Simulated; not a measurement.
Cell and atoms:

```yaml
crystal:
  lattice:
    - [3.15431, 0.00000, 0.00000]
    - [-1.57715, 2.73171, 0.00000]
    - [0.00000, 0.00000, 18.81044]
  atoms:
    - { symbol: W, position: [0.66667, 0.33333, 0.50000] }
    - { symbol: W, position: [0.33333, 0.66667, 0.82294] }
    - { symbol: W, position: [0.33333, 0.66667, 0.17706] }
    - { symbol: S, position: [0.66667, 0.33333, 0.90668] }
    - { symbol: S, position: [0.66667, 0.33333, 0.26078] }
    - { symbol: S, position: [0.33333, 0.66667, 0.58371] }
    - { symbol: S, position: [0.66667, 0.33333, 0.73922] }
    - { symbol: S, position: [0.66667, 0.33333, 0.09332] }
    - { symbol: S, position: [0.33333, 0.66667, 0.41629] }
```

Question: What crystal do these data define?

Answer: The material is WS2. The atoms follow space group P-6m2 (No. 187); the Bravais lattice is primitive hexagonal. There are 9 atoms in the cell: 3 W, 6 S. The polyhedra are WS6 trigonal prisms; they share edges. About every W there are six S in a trigonal prismatic arrangement at 2.41 Å. Each S atom is coordinated by three W in a trigonal pyramidal arrangement at 2.41 Å. Not all metal-metal contacts are counted. The bonds build WS2 layers parallel to (001).

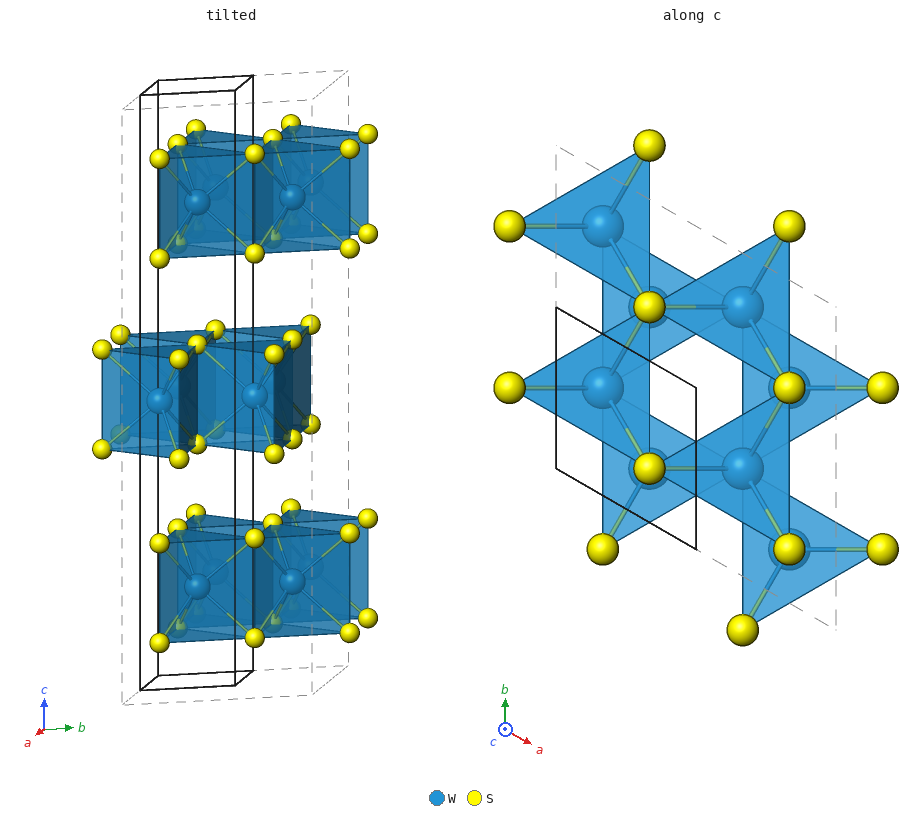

An orthographic polyhedral view of the structure, slightly off an axis and along the c axis. Shown are 2×2×1 repeats of the conventional unit cell, one of them outlined in solid lines. Some neighbours outside the box are added.

Its origin is a structure listed in the Materials Project. Relaxation method: unnamed code, DFT PBE+D3(BJ), scalar-relativistic, plane waves, PAW.

Time and hardware: a run of the PBE+D3(BJ) cell relaxation behind this (9 atoms in its input) took 3.5 min of wall time on 4 threads of Arm Neoverse V1, with a peak memory of 0.71 GiB. Command: `dft run input.yaml --threads 4 --pin off --max-ram 10240MiB --backend cpu --events-out ev --progress --plain --runs-dir out`. The host was shared, so the time is rough. The program was a development build.
